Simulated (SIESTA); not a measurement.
**Energy of MgBr₂ along an even scaling of the cell**

System: MgBr₂ (3 atoms in the cell).
Method: Kohn-Sham DFT of a periodic cell, LDA, PseudoDojo 0.4 standard, converted to PSML, no spin polarisation (SIESTA 5.4.2).

The 7 runs differ only in the geometry, by an even scaling of the cell at fixed fractional positions. The structure derives from an entry of the Crystallography Open Database.

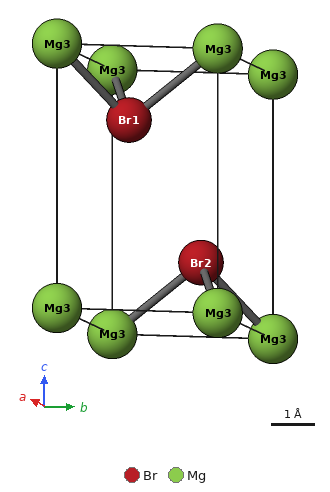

Figure 1. The structure of run 4 (ball-and-stick view of the cell of the calculation, seen at an oblique angle; atoms are numbered from 1 in the order of the input).

**Input of run 4**
```
SystemName                      MgBr2
SystemLabel                     MgBr2
NumberOfSpecies                 2
NumberOfAtoms                   3
%block ChemicalSpeciesLabel
  1  35 Br
  2  12 Mg
%endblock ChemicalSpeciesLabel

LatticeConstant                 1.0 Ang
%block LatticeVectors
     3.8100000000     0.0000000000     0.0000000000
    -1.9050000000     3.2995567884     0.0000000000
     0.0000000000     0.0000000000     6.2600000000
%endblock LatticeVectors
AtomicCoordinatesFormat         Fractional
%block AtomicCoordinatesAndAtomicSpecies
     0.6666666667     0.3333333333     0.7500000000  1  Br
     0.3333333333     0.6666666667     0.2500000000  1  Br
     0.0000000000     0.0000000000     0.0000000000  2  Mg
%endblock AtomicCoordinatesAndAtomicSpecies

%block kgrid.MonkhorstPack
    8   0   0  0.0
    0   8   0  0.0
    0   0   5  0.0
%endblock kgrid.MonkhorstPack
XC.Functional                   LDA
XC.Authors                      PW92
PAO.BasisSize                   DZP
PAO.EnergyShift                 0.003 Ry
Mesh.Cutoff                     800 Ry
OccupationFunction              FD
ElectronicTemperature           0.05 eV
MaxSCFIterations                120
SCF.MustConverge                false
SCF.Mixer.Method                Pulay
SCF.Mixer.Weight                0.25
SCF.Mixer.History               8
SCF.DM.Tolerance                5.0e-05
SCF.H.Tolerance                 1.0e-03 eV
WriteForces                     true
Charge.Mulliken                 end
%block PAO.Basis
  Mg 4
  n=2 0 2
    2.614 0.000
  n=3 0 2
    8.196 0.000
  n=2 1 2
    2.949 0.000
  n=3 1 1
    8.196
%endblock PAO.Basis
```

Command:
```bash
siesta < MgBr2.fdf > MgBr2.out 2>&1
```

Run 3 differs from it as follows:
```diff
-     3.8100000000     0.0000000000     0.0000000000
-    -1.9050000000     3.2995567884     0.0000000000
-     0.0000000000     0.0000000000     6.2600000000
+     3.7844287597     0.0000000000     0.0000000000
+    -1.8922143799     3.2774114447     0.0000000000
+     0.0000000000     0.0000000000     6.2179853113
```

**Results, with one run withheld**

```tsv
run	volume per atom (Å³)	free energy per atom, from the lowest run given (meV)	pressure (GPa)	gap on the mesh (eV)
1	24.658	2.61	1.31	4.45
2	25.183	0.00	0.31	4.34
3	25.707	?	?	?
4	26.232	3.70	−1.37	4.15
5	26.757	9.42	−2.10	4.06
6	27.281	17.39	−2.75	3.97
7	27.806	27.39	−3.34	3.89
```

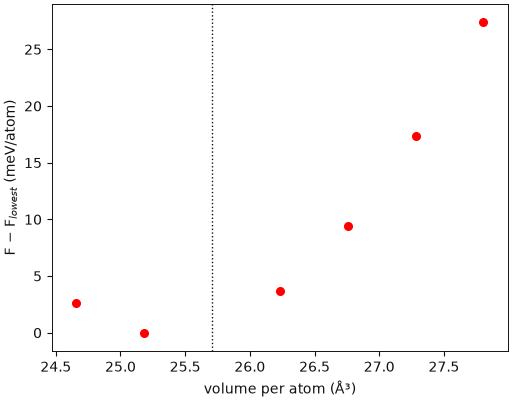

Figure 2. Free energy per atom of the runs given; the dotted line marks run 3.

What should run 3 give?

A cubic polynomial in V^(−2/3) (the Birch–Murnaghan form), fitted to the 6 runs given, misses them by at most 0.01 meV per atom. With x = V^(−2/3) − 0.11313 Å⁻², it reads F = 4.1248 − 3154.6 x + 5.7902e+05 x² + 1.3297e+05 x³ (meV per atom). At run 3 it gives 0.46 meV per atom, and the run itself gives 0.46. The slope of the fit gives a pressure −dF/dV of −0.58 GPa there, and the run prints −0.57 GPa. The fit has its minimum at 25.360 Å³ per atom, where V d²F/dV² gives 43.7 GPa. Cell shape and fractional positions are held, so this is the stiffness under even scaling; the relaxed bulk modulus wasn't computed and can be far lower in a crystal of layers, chains or molecules like this one. The gap on the mesh goes, without turning, from 4.45 eV in run 1 to 3.89 eV in run 7; run 3 has 4.24 eV. These are gaps of this functional on this mesh, which can miss the band edges; they aren't the measured gap.

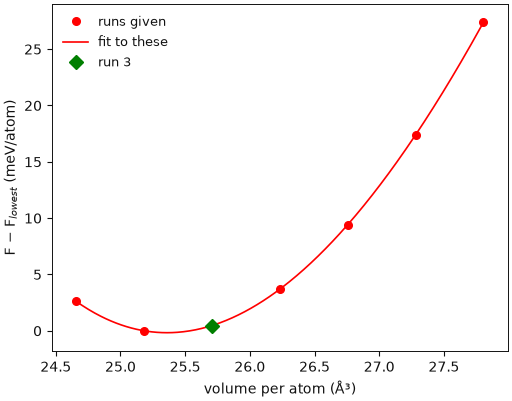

Figure 3. The fit and the withheld run.

**Some lines of the output (run 3)**
```
[...]
outcell: Cell volume (Ang**3)        :     77.1225
stepf: Fermi-Dirac step function
siesta: Etot    =     -2475.203094
siesta: FreeEng =     -2475.203094
        iscf     Eharris(eV)        E_KS(eV)     FreeEng(eV)     dDmax    Ef(eV) dHmax(eV)
siesta: E_KS(eV) =            -2475.6288
siesta: E_KS - E_eggbox =     -2475.6288
siesta: Etot    =     -2475.628766
siesta: FreeEng =     -2475.628766
siesta:         Fermi =      -5.021191
siesta: Cell volume =         77.122481 Ang**3
    Orbital volume contribution        =           2.106409 eV
```

Notes: Points of doubt noted for this run: mulliken charges of long orbitals. With a small basis of atomic orbitals these values can differ much from converged plane-wave results.

Timing: 7 timed runs behind this (LDA single point; inputs of 3 atoms) took 63 to 70 s of wall time each (median 67 s), on one thread of Intel Xeon at 2.5 GHz (Skylake/Cascade Lake). The hosts were shared, so the times are rough.
